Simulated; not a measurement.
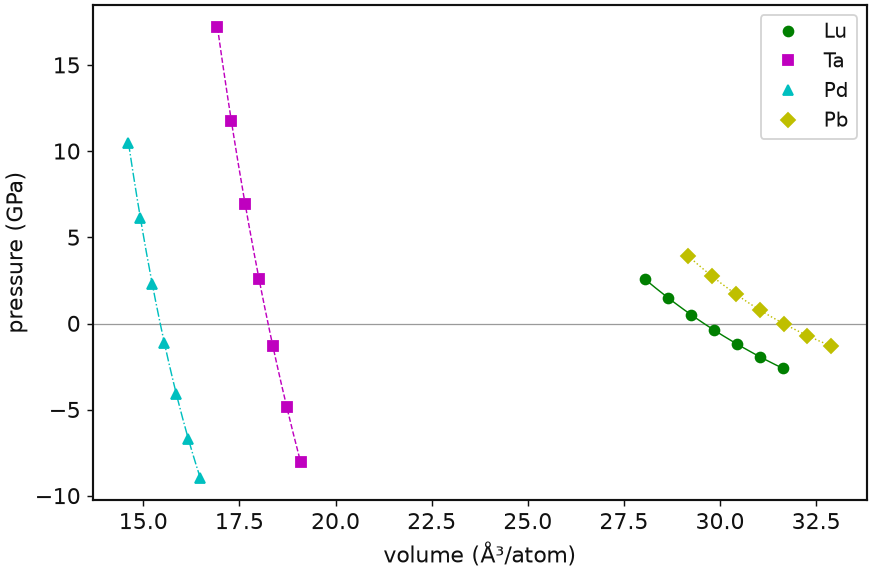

The picture above shows the pressure against volume, with one curve for each element, for Lu, Pb, Pd and Ta (all in space group Im-3m (No. 229)).

Computed with an electronic-structure code: plane-wave DFT, no spin polarisation; energies at scaled volumes of the given cell, shape and fractions fixed, counted from the fit's minimum, third-order Birch-Murnaghan fit. Level: PBE.

```json
{"setting": "occupations", "value": "Fermi–Dirac"}
{"setting": "smearing width", "value": "0.05 eV"}
{"setting": "potentials", "value": "built-in PAW"}
{"setting": "wave cutoff", "value": "420 eV"}
{"setting": "density cutoff", "value": "1680 eV"}
```

Settings that differ: Lu: k mesh 10×10×10; Ta: k mesh 11×11×11; Pd: k mesh 12×12×12; Pb: k mesh 9×9×9.

Order the curves by fitted equilibrium volume, smallest first.

Answer. Pd 15.440, Ta 18.245, Lu 29.586, Pb 31.652 Å³/atom.

Order the curves by fitted bulk modulus, smallest first.

Answer. Pb 38.0, Lu 43.8, Pd 164.2, Ta 194.8 GPa.

Caveats: spin-orbit coupling left out, heavy elements (Pb).

Run times: 4 timed runs behind this (PBE equation of state) needed 4 to 15 s of wall time each, on 1 to 2 threads of Arm Neoverse V1 or Intel Xeon at 2.3 GHz. The hosts were shared with other jobs. The program was a development build.
